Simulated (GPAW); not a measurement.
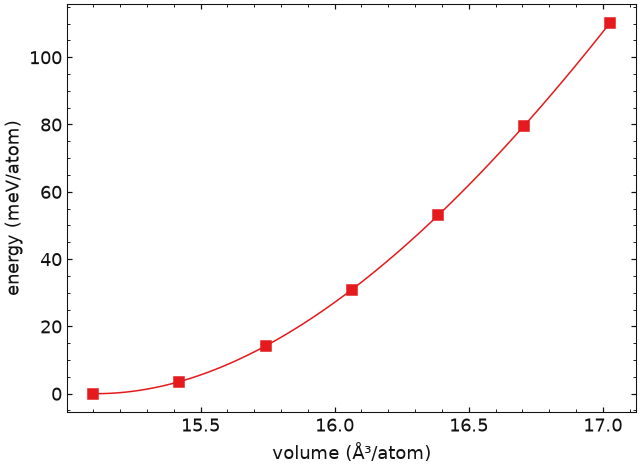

Plotted: energy against volume.

Calculation (GPAW 26.7.0): PAW DFT in plane waves, on a grid or in atomic orbitals, no spin polarisation; energies at scaled volumes of the given cell, shape and fractions fixed, counted from the fit's minimum, third-order Birch-Murnaghan fit. Level: PBEsol.

Q: For which of these solids was it computed?
A. TiC, Fm-3m (No. 225)
B. KBr, Fm-3m (No. 225)
C. AgRh, P-6m2 (No. 187)

A: C, AgRh: energy from 0 meV/atom to 110 meV/atom, V0 15.11 Å³/atom, B0 188 GPa. The others give: KBr, energy from 0.01 meV/atom to 10.28 meV/atom, V0 35.12 Å³/atom, B0 15.4 GPa; TiC, energy from 0.00 meV/atom to 49.08 meV/atom, V0 9.95 Å³/atom, B0 268 GPa.

For AgRh, limits of the calculation: the fit and the printed pressures may not fully agree, or the minimum may lie near the end of the range; the atomic fractions, and in a volume scan the shape, are frozen while scaling, which makes layered, chain and framework solids too stiff.

Run times: 3 timed runs behind this (PBEsol equation of state; inputs of 2 atoms) needed 76 s to 3.3 min of wall time each, on one thread of various Arm Neoverse and Intel Xeon processors. The hosts were shared, so the times are rough.
